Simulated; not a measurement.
Geometry relaxation, with input and output: NiSi (part 2 of 2)

The same run, continued: NiSi (8 atoms in the cell); DFT PBE without spin polarisation, scalar-relativistic, plane waves, PAW, no spin polarisation; cutoff 420 eV, 8×10×6 k-mesh, Gaussian smearing of 0.05 eV. The structure derives from an entry of the Crystallography Open Database.

Geometry of the input (Å; fractional positions):
```
5.0839  0.0000  0.0000
0.0000  3.3367  0.0000
0.0000  0.0000  5.5326
Si 0.3223  0.7500  0.0849
Si 0.1777  0.2500  0.5849
Si 0.8223  0.7500  0.4151
Si 0.6777  0.2500  0.9151
Ni 0.0091  0.2500  0.1875
Ni 0.4909  0.7500  0.6875
Ni 0.5091  0.2500  0.3125
Ni 0.9909  0.7500  0.8125
```

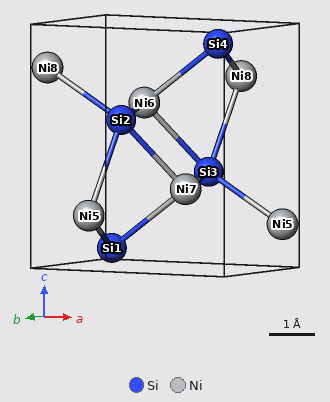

Fig. 1: The geometry at step 2 of the log (ball-and-stick view of the cell of the calculation, seen at an oblique angle; atoms are numbered from 1 in the order of the input).

### What the program printed, continued
```
SCF iter   1: F=—  HF=-25906.071782 eV  |F-HF|=—  |Δ(HF+E_count)|=         —  Δρ=1.82e-4  dr2=6.45e-7  ethr=4.13e-7  ⟨swp⟩=3.0  Hψ=40737  notcnv=0
preconditioner: auto → Kerker (q_TF=auto, 2.699 Å⁻¹)  [metal: Δε(μ)=0.052 eV  Ē_g=7.263 eV  σ=0.050 eV  W_gap=0.45  n_scr=34 (ndim 8)  ℏωp=28.7 eV  f_vac=0.000  D(μ)=1.39/eV (n_scr^D=4)]
SCF iter   2: F=—  HF=-25906.071836 eV  |F-HF|=—  |Δ(HF+E_count)|=   5.37e-5  Δρ=9.26e-5  dr2=1.66e-7  ethr=7.33e-10  ⟨swp⟩=2.0  Hψ=10924  notcnv=0
SCF iter   3: F=—  HF=-25906.071859 eV  |F-HF|=—  |Δ(HF+E_count)|=   2.31e-5  Δρ=1.40e-6  dr2=7.99e-10  ethr=1.89e-10  ⟨swp⟩=1.0  Hψ=6360  notcnv=0
iter 4 did not close the SCF: its close was put off for the readings that it lacked (scf_convergence_deferred on its scf_iter line)
SCF iter   4: F=-25906.071859 eV  HF=-25906.071859 eV  |F-HF|=1.09e-11  |Δ(HF+E_count)|=   1.04e-9  Δρ=2.91e-7  dr2=6.11e-11  ethr=1.00e-12  ⟨swp⟩=2.0  Hψ=11010  notcnv=0
iter 5 did not close the SCF: its close was put off for the readings that it lacked (scf_convergence_deferred on its scf_iter line)
SCF iter   5: F=-25906.071859 eV  HF=-25906.071859 eV  |F-HF|=1.46e-11  |Δ(HF+E_count)|=  1.09e-11  Δρ=1.64e-7  dr2=2.45e-11  ethr=1.00e-12  ⟨swp⟩=1.0  Hψ=6360  notcnv=0
iter 6 did not close the SCF: its close was put off for the readings that it lacked (scf_convergence_deferred on its scf_iter line)
SCF iter   6: F=-25906.071859 eV  HF=-25906.071859 eV  |F-HF|=0.00e0  |Δ(HF+E_count)|=  7.28e-12  Δρ=3.11e-8  dr2=3.98e-13  ethr=1.00e-12  ⟨swp⟩=1.0  Hψ=6360  notcnv=0
iter 7 did not close the SCF: its close was put off for the readings that it lacked (scf_convergence_deferred on its scf_iter line)
SCF iter   7: F=-25906.071859 eV  HF=-25906.071859 eV  |F-HF|=1.46e-11  |Δ(HF+E_count)|=  7.28e-12  Δρ=1.46e-8  dr2=1.27e-13  ethr=1.00e-12  ⟨swp⟩=1.0  Hψ=6360  notcnv=0
SCF iter   8: F=-25906.071859 eV  HF=-25906.071859 eV  |F-HF|=3.64e-12  |Δ(HF+E_count)|=  1.46e-11  Δρ=4.92e-9  dr2=1.88e-14  ethr=1.00e-12  ⟨swp⟩=1.3  Hψ=13359  notcnv=0
SCF 4 converged in 8 iterations: F = -25906.071859 eV  dr2 = 1.88e-14
relax step   4: F+E_penalty+E_count = -25906.07185878 eV  Δ(F+E_penalty+E_count) = +5.388e-6 eV  max|allowed force component| = 3.419e-3 eV/Å  Δτ_max = 0.0000 Å  P = +7.437 GPa  Ω = 93.854 Å³  fix = [volume]  reactions: volume +7.437 GPa  stress off target by 1.73e-2 GPa on what of the cell is left free  SCF on the basis re-selected at this cell (its energy is not comparable with the rows above)  (8 SCF iters)
basis re-selected at this cell: Δ(F+E_penalty+E_count) = +5.388e-6 eV, ΔP = -0.000 GPa vs the last step (what re-selecting the basis moved, of the pressure what is left beyond the Pulay correction that the steps carried, after the strain that the cell walked since its last selection, with what the two solves' SCF thresholds leave and, on support functions, any second-order correction that the steps lacked; it is no measure of the basis error at this ecutwfc). This SCF's stress stands 1.73e-2 GPa from its target on what of the cell is left free (relax.cell.stress_tol is 1.00e-1 GPa) and its largest allowed force component is 3.42e-3 eV/Å (relax.f_tol is 1.00e-2 eV/Å): within both
SCF converged after 8 iterations
Free energy (F): -25906.071859 eV
Harris-Foulkes:  -25906.071859 eV  (|F-HF|=3.64e-12)
Internal energy: -25906.070122 eV  (E = F + TS)
E sigma→0 (E₀):  -25906.070991 eV
Entropy (-TS):   -0.001736 eV (-0.217 meV/atom)
Fermi energy:    15.300563 eV
--- Per-component energies (eV) ---
  E_band       = -1260.031617
  E_kinetic    = 1316.118643
  E_local      = -17678.268092  (includes V_loc(G=0)·N_el)
  E_nonlocal   = 2635.286460
  E_hartree    = 7607.341463
  E_xc         = -572.028736
  E_vxc        = -640.773349  (∫ρ·V_xc dr)
  E_paw        = -8567.211729  (= ΣΔE_a)
  E_vpaw       = -2107.080487  (= ΣTr[D̂ρ^β])
  E_aug_tail   = 0.002270  (compensation charges beyond the density's cutoff)
  E_ewald      = -10647.310401
  E_smearing   = -0.001736  (= −TS)
  E_closure    = -0.000000  (closes the sum)
  Σ components = -25906.071859   (vs F -25906.071859, Δ=0.00e0)
--- Forces (eV/Å), atoms counted from 1 ---
  atom   1  Si     0.00100656     0.00000000     0.00341870
  atom   2  Si    -0.00100656    -0.00000000     0.00341870
  atom   3  Si     0.00100656     0.00000000    -0.00341870
  atom   4  Si    -0.00100656    -0.00000000    -0.00341870
  atom   5  Ni    -0.00022035     0.00000000     0.00220137
  atom   6  Ni     0.00022035     0.00000000     0.00220137
  atom   7  Ni    -0.00022035    -0.00000000    -0.00220137
  atom   8  Ni     0.00022035    -0.00000000    -0.00220137
  max |Σ_I F_I| component: 0.00e0 eV/Å
--- Stress (GPa, compression-positive) ---
        7.422186      -0.000000      -0.000000
       -0.000000       7.435459      -0.000000
       -0.000000      -0.000000       7.454802
  P = ⅓ Tr σ = 7.4375 GPa (74.375 kbar)
--- Band table (eV; the first three rows and the last of 120) ---
  k-point 0: bands = ["-88.6820", "-88.6773", "-88.6768", "-88.6722", "-49.1449", "-49.1394", "-49.1197", "-49.1080", "-49.0842", "-49.0818", "-49.0719", "-49.0661", "-49.0521", "-49.0463", "-49.0338", "-49.0298", "2.0147", "5.4864", "6.7519", "7.4050", "8.6165", "9.1413", "10.7454", "11.1396", "11.2092", "11.2871", "11.3165", "11.3536", "11.5748", "11.8331", "12.1355", "12.1877", "12.3750", "12.5731", "12.8083", "12.9410", "13.0206", "13.0880", "13.1697", "13.3012", "13.5082", "14.0348", "14.1738", "14.3815", "15.9512", "16.7099", "18.6196", "19.2313", "19.3687", "19.9660", "20.2891", "21.5354", "21.6290"]
  k-point 1: bands = ["-88.6818", "-88.6784", "-88.6758", "-88.6724", "-49.1445", "-49.1398", "-49.1189", "-49.1088", "-49.0840", "-49.0819", "-49.0716", "-49.0666", "-49.0516", "-49.0466", "-49.0336", "-49.0301", "2.1454", "4.9083", "7.1372", "7.4656", "8.5559", "9.5093", "10.3965", "11.0686", "11.1505", "11.1850", "11.2396", "11.5725", "11.5880", "11.8887", "12.1252", "12.1407", "12.5110", "12.6281", "12.7985", "12.8389", "12.8666", "13.0523", "13.0999", "13.2890", "13.7015", "14.0567", "14.3486", "14.4815", "16.1713", "17.0675", "18.1179", "19.4099", "19.4335", "19.5622", "19.8376", "21.5351", "21.8103"]
  k-point 2: bands = ["-88.6813", "-88.6795", "-88.6746", "-88.6729", "-49.1436", "-49.1409", "-49.1168", "-49.1110", "-49.0835", "-49.0823", "-49.0707", "-49.0679", "-49.0503", "-49.0475", "-49.0328", "-49.0308", "2.5327", "3.9859", "7.6329", "7.6713", "8.4163", "9.5200", "10.2293", "10.8862", "11.2363", "11.2965", "11.3148", "11.5760", "11.8211", "12.0152", "12.0274", "12.1789", "12.4220", "12.4491", "12.6358", "12.7130", "12.8686", "13.0818", "13.2414", "13.3009", "13.7572", "13.9153", "14.4989", "15.2859", "16.1192", "17.1967", "17.8887", "18.7593", "19.5198", "19.6406", "20.2377", "21.4747", "21.6832"]
  k-point 119: bands = ["-88.6770", "-88.6770", "-88.6770", "-88.6770", "-49.1303", "-49.1303", "-49.1303", "-49.1303", "-49.0628", "-49.0628", "-49.0628", "-49.0628", "-49.0543", "-49.0543", "-49.0543", "-49.0543", "6.5179", "6.5179", "6.5179", "6.5179", "8.6034", "8.6034", "8.6034", "8.6034", "11.4818", "11.4818", "11.4818", "11.4818", "11.9275", "11.9275", "11.9275", "11.9275", "12.6286", "12.6286", "12.6286", "12.6286", "13.0673", "13.0673", "13.0673", "13.0673", "13.3733", "13.3733", "13.3733", "13.3733", "17.9867", "17.9867", "17.9867", "17.9867", "18.9391", "18.9391", "18.9391", "18.9391", "21.3826"]
--- Relaxed structure (3 steps of the walk, 3 accepted, 1 SCFs on fresh bases) ---
  F+E_penalty+E_count = -25906.07185878 eV   max|allowed force component| = 3.419e-3 eV/Å   (the final SCF, on the basis selected at the relaxed cell)
  cell:  # Å, volume = 93.8537 Å³
    - [5.085041484613288, 0.0, 0.0]
    - [0.0, 3.342452369299905, 0.0]
    - [0.0, 0.0, 5.521938159749042]
  atoms:
    - { symbol: Si, position: [0.3232730281723747, 0.7500000000000002, 0.08567699391300972] }
    - { symbol: Si, position: [0.17672697182762537, 0.25000000000000006, 0.5856769939130098] }
    - { symbol: Si, position: [0.8232730281723747, 0.7500000000000002, 0.4143230060869903] }
    - { symbol: Si, position: [0.6767269718276254, 0.25000000000000006, 0.9143230060869902] }
    - { symbol: Ni, position: [0.010006400897940358, 0.25000000000000006, 0.18647254207874547] }
    - { symbol: Ni, position: [0.4899935991020598, 0.7500000000000002, 0.6864725420787456] }
    - { symbol: Ni, position: [0.5100064008979405, 0.25000000000000006, 0.3135274579212545] }
    - { symbol: Ni, position: [0.9899935991020599, 0.7500000000000002, 0.8135274579212546] }
```

### Trajectory as extended XYZ (Å, eV, eV/Å), 4 frames, from step=1 to step=4
```
8
Lattice="5.0839 0.0000 0.0000 0.0000 3.3367 0.0000 0.0000 0.0000 5.5326" Properties=species:S:1:pos:R:3:forces:R:3 step=1 energy=-25906.07057 pressure_GPa=7.65
Si    1.6385    2.5026    0.4696    0.0296   0.0000   0.0231
Si    0.9034    0.8342    3.2359   -0.0296   0.0000   0.0231
Si    4.1805    2.5026    2.2967    0.0296   0.0000  -0.0231
Si    3.4454    0.8342    5.0630   -0.0296   0.0000  -0.0231
Ni    0.0465    0.8342    1.0371    0.0352   0.0000  -0.0439
Ni    2.4955    2.5026    3.8034   -0.0352   0.0000  -0.0439
Ni    2.5885    0.8342    1.7292    0.0352   0.0000   0.0439
Ni    5.0374    2.5026    4.4955   -0.0352   0.0000   0.0439
8
Lattice="5.0839 0.0000 0.0000 0.0000 3.3396 0.0000 0.0000 0.0000 5.5278" Properties=species:S:1:pos:R:3:forces:R:3 step=2 energy=-25906.07151 pressure_GPa=7.55
Si    1.6410    2.5047    0.4711    0.0163   0.0000   0.0170
Si    0.9009    0.8349    3.2350   -0.0163   0.0000   0.0170
Si    4.1830    2.5047    2.2929    0.0163   0.0000  -0.0170
Si    3.4429    0.8349    5.0568   -0.0163   0.0000  -0.0170
Ni    0.0486    0.8349    1.0334    0.0184   0.0000  -0.0183
Ni    2.4933    2.5047    3.7973   -0.0184   0.0000  -0.0183
Ni    2.5906    0.8349    1.7305    0.0184   0.0000   0.0183
Ni    5.0353    2.5047    4.4944   -0.0184   0.0000   0.0183
8
Lattice="5.0850 0.0000 0.0000 0.0000 3.3425 0.0000 0.0000 0.0000 5.5219" Properties=species:S:1:pos:R:3:forces:R:3 step=3 energy=-25906.07186 pressure_GPa=7.44
Si    1.6439    2.5068    0.4731    0.0010   0.0000   0.0034
Si    0.8987    0.8356    3.2341   -0.0010   0.0000   0.0034
Si    4.1864    2.5068    2.2879    0.0010   0.0000  -0.0034
Si    3.4412    0.8356    5.0488   -0.0010   0.0000  -0.0034
Ni    0.0509    0.8356    1.0297   -0.0002   0.0000   0.0022
Ni    2.4916    2.5068    3.7907    0.0002   0.0000   0.0022
Ni    2.5934    0.8356    1.7313   -0.0002   0.0000  -0.0022
Ni    5.0342    2.5068    4.4922    0.0002   0.0000  -0.0022
8
Lattice="5.0850 0.0000 0.0000 0.0000 3.3425 0.0000 0.0000 0.0000 5.5219" Properties=species:S:1:pos:R:3:forces:R:3 step=4 energy=-25906.07186 pressure_GPa=7.44
Si    1.6439    2.5068    0.4731    0.0010   0.0000   0.0034
Si    0.8987    0.8356    3.2341   -0.0010   0.0000   0.0034
Si    4.1864    2.5068    2.2879    0.0010   0.0000  -0.0034
Si    3.4412    0.8356    5.0488   -0.0010   0.0000  -0.0034
Ni    0.0509    0.8356    1.0297   -0.0002   0.0000   0.0022
Ni    2.4916    2.5068    3.7907    0.0002   0.0000   0.0022
Ni    2.5934    0.8356    1.7313   -0.0002   0.0000  -0.0022
Ni    5.0342    2.5068    4.4922    0.0002   0.0000  -0.0022
```

### Results in brief

| quantity | value |
| --- | --- |
| outcome | converged |
| space group (tolerance 0.01 Å) | Pnma (62) |
| electrons treated | 88 |
| free energy | −25906.0719 eV |
| Fermi energy | 15.301 eV |
| gap on the k-point mesh | none (metallic) |
| pressure | 7.44 GPa |
| final volume | 93.85 Å³ |
| largest force (length of the vector) at the end | 0.004 eV/Å |
| final cell | a = 5.085 Å, b = 3.342 Å, c = 5.522 Å, α = 90.00°, β = 90.00°, γ = 90.00° |
| hardware | 2 threads of Arm Neoverse V1, 24 GiB of memory available, shared host |
| wall time | 77 s (CPU time 2.5 min) |
| peak memory | 0.67 GiB |

### Notes

The run has no spin polarisation, so a magnetic state may lie lower. The cell is under a pressure of 7.4 GPa at this level, so it is not at its volume of zero pressure.
